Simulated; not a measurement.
# Calculations on ZnS

## 1. Relaxation

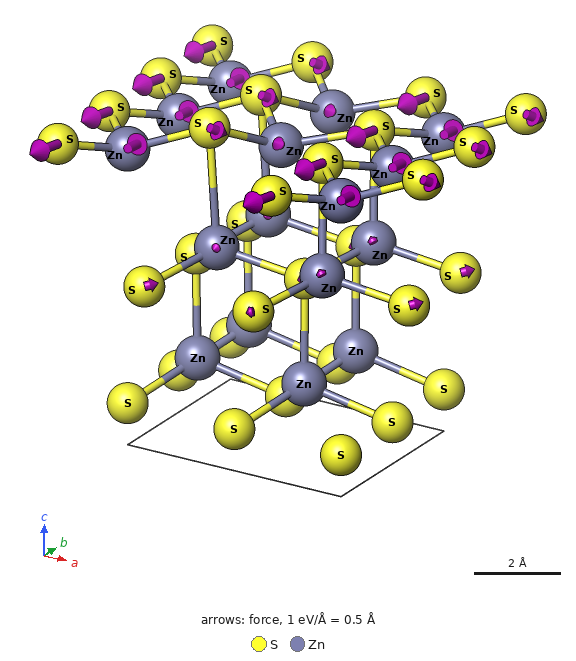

Starting geometry of a slab of composition ZnS (cut from the F-43m phase) with the computed forces as purple arrows. Style: ball-and-stick. Shown: the 1 × 2 repeat of the cell, outlined in the plane, without the vacuum, slightly off an axis.

Case: upper atoms moved at random (sigma 0.25 Å), then relaxed. The slab is the (1 1 1) face of ZnS. 4 atoms are held fixed.

The calculation used DFT PBEsol, scalar-relativistic, plane waves, PAW.

The input:
```yaml
crystal:
  lattice:
    - [7.5752606141, 0.0, 0.0]
    - [-1.8938151535, 3.280184066, 0.0]
    - [0.0, 0.0, 21.9583211899]
  atoms:
    - { symbol: S, position: [0.5, 0.0, 0.3415561661] }
    - { symbol: S, position: [0.0, 0.0, 0.3415561661] }
    - { symbol: Zn, position: [0.1666666667, 0.6666666667, 0.376765907] }
    - { symbol: Zn, position: [0.6666666667, 0.6666666667, 0.376765907] }
    - { symbol: S, position: [0.6701987305, 0.6633369231, 0.4920984187] }
    - { symbol: S, position: [0.1615063432, 0.6536629524, 0.4908204685] }
    - { symbol: Zn, position: [0.3362746632, 0.3385011696, 0.5189650083] }
    - { symbol: Zn, position: [0.8340554927, 0.3247271032, 0.5169390139] }
    - { symbol: S, position: [0.8228896104, 0.3787227568, 0.6376108636] }
    - { symbol: S, position: [0.3168593506, 0.2775825421, 0.6510281328] }
    - { symbol: Zn, position: [0.485697726, -0.0306077412, 0.6168450349] }
    - { symbol: Zn, position: [-0.0012371939, 0.0021060114, 0.6198723236] }
basis:
  ecutwfc: 420
kpoints:
  mp_grid: { grid: [5, 9, 1] }
hamiltonian:
  xc: pbesol
scf:
  occupations: { method: gaussian, width: 0.05 }
output:
  forces: true
  eigenvalues: true
  write_density: true
  write_potential: true
  elf: true
  volumetric_format: npy
relax:
  adjacent_minimum: "off"
  f_tol: 0.02
  max_steps: 90
  constraints: [{ sites: [0, 1, 2, 3] }]
efield:
  axis: 3
  dipole_correction: true
  ramp_width: 0.04
```

Run as
```bash
dft run input.yaml --threads 4 --pin off --max-ram 10240MiB --backend cpu --events-out ev --progress --plain --runs-dir out
```

### What follows when this structure is relaxed?

It isn't relaxed: the largest force vector, on S9, is 2.44 eV/Å. The final displacements have little in common with the starting forces (cosine between the two patterns 0.06). Zn11 moves most: 1.95 Å within the plane. By element the largest moves are Zn 1.95 Å, S 1.76 Å. The cell doesn't change. Some distances before and after: Zn7–S10 2.907 → 4.358 Å, S6–Zn11 3.490 → 2.433 Å, Zn3–S6 2.505 → 3.044 Å, Zn8–S9 2.662 → 2.388 Å. New near contacts form, among them: S6–Zn11 (3.49 → 2.43 Å). Among the angles between lasting bonds that change: Zn8–S9–Zn11 79.4° → 104.9°, S2–Zn4–S5 108.9° → 127.9°, Zn11–S9–Zn12 109.1° → 122.8°. After 20 accepted moves (21 points after the start) the energy has fallen by 1.065 eV per cell of the calculation. Largest force component left free by the constraints: 2.4 eV/Å at the start, 0.013 eV/Å at the end. 1 step only repeated the SCF at the same geometry. The run took 7.8 min on 4 threads of Intel(R) Xeon(R) Platinum 8488C (Sapphire Rapids) (shared host), peak memory 1.6 GiB.

## 2. Relaxation

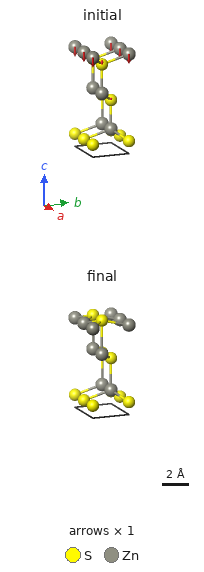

The structure of a slab of composition ZnS (cut from the F-43m phase) before (top) and after (bottom) a constrained relaxation, at one scale. The red arrows give the displacements, at their true length.

The picture is a ball-and-stick view of the cell of the calculation, outlined in the plane, without the vacuum, seen slightly off an axis.

Case: lower part held, upper part relaxed from the bulk's places. The slab is the (1 1 1) face of ZnS. 4 atoms are held fixed.

All numbers below come from DFT PBEsol, scalar-relativistic, plane waves, PAW. Set-up: plane-wave cutoff 420 eV; k-point mesh 5 × 9 × 1; occupations gaussian; smearing width 0.05 eV; no spin polarisation; dipole correction; atoms relaxed in a fixed cell; force threshold 0.02 eV/Å; at most 90 steps.

Q: Summarise the run.

A: Over 9 geometry steps the energy falls by 0.717 eV per cell of the calculation. Largest force component left free by the constraints: 1.2 eV/Å at the start, 0.0082 eV/Å at the end. The largest moves, 0.79 Å, are those of Zn atoms. Largest moves by element: Zn 0.79 Å, S 0.39 Å. The cell stays as it was. Near-neighbour distances that change, for instance: S–Zn 2.319 → 2.700 Å, S–Zn 2.319 → 2.550 Å, S–Zn 2.319 → 2.225 Å, S–Zn 2.319 → 2.255 Å. Among the angles between lasting bonds that change: Zn–S–Zn 109.5° → 79.4°, S–Zn–S 109.5° → 116.7°, Zn–S–Zn 109.5° → 116.6°.

## 3. Energy map

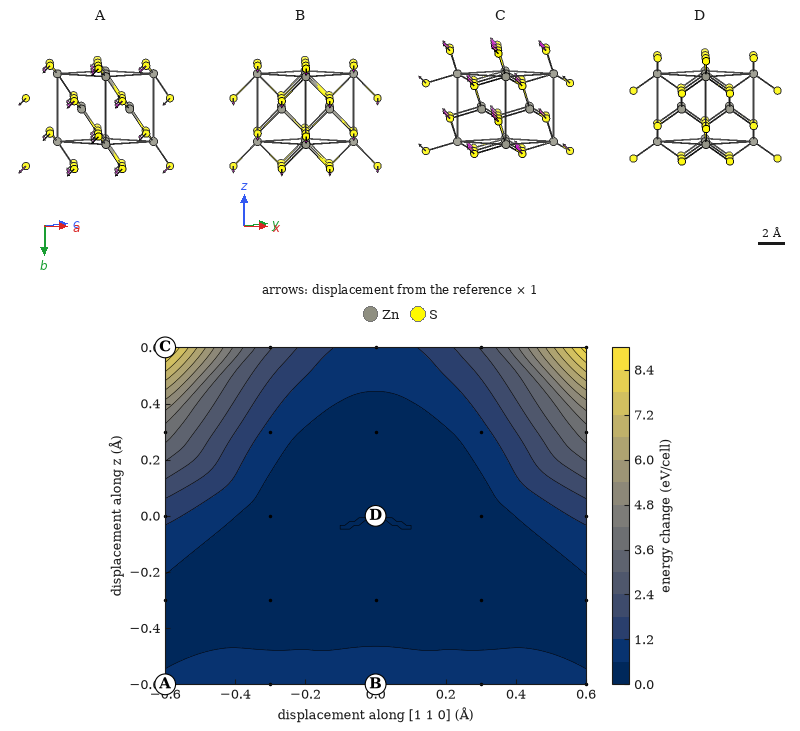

A scan of a crystal of ZnS (F-43m): the S atom (one in each cell of 2 atoms) is moved over the plane of the Cartesian directions [1 1 0] and z, all else fixed. The map is interpolated between the computed points (dots). The lettered frames are marked on it. The picture is a ball-and-stick view of the conventional cell (4 times the calculation's cell), seen nearly along the normal of the scanned plane. Purple arrows: displacements from the reference. Lengths and directions refer to the drawn axes.

The calculation used DFT r2SCAN, scalar-relativistic, plane waves, PAW. Set-up: plane-wave cutoff 500 eV; k-point mesh 8 × 8 × 8; occupations gaussian; smearing width 0.05 eV; no spin polarisation. Energies (free energies at the smearing named) are counted from the relaxed crystal.

### Describe the energy landscape.

In pairs of (displacement along [1 1 0] (Å); displacement along z (Å)): the lowest computed point lies at (0.00, 0.00) (0.00 eV/cell), the highest at (−0.60, 0.60), (0.60, 0.60) (8.72 eV/cell). The frames lie at A (−0.60, −0.60): 0.63 eV/cell, B (0.00, −0.60): 0.95 eV/cell, C (−0.60, 0.60): 8.72 eV/cell, D (0.00, 0.00): 0.00 eV/cell.

The computed points:

Rows: displacement along [1 1 0] (Å); columns: displacement along z (Å); values in eV/cell.

```tsv
	−0.60	−0.30	0.00	0.30	0.60
−0.60	0.63	0.51	1.38	3.94	8.72
−0.30	0.84	0.29	0.29	1.01	2.46
0.00	0.95	0.26	0.00	0.26	0.95
0.30	0.84	0.29	0.29	1.01	2.46
0.60	0.63	0.51	1.38	3.94	8.72
```
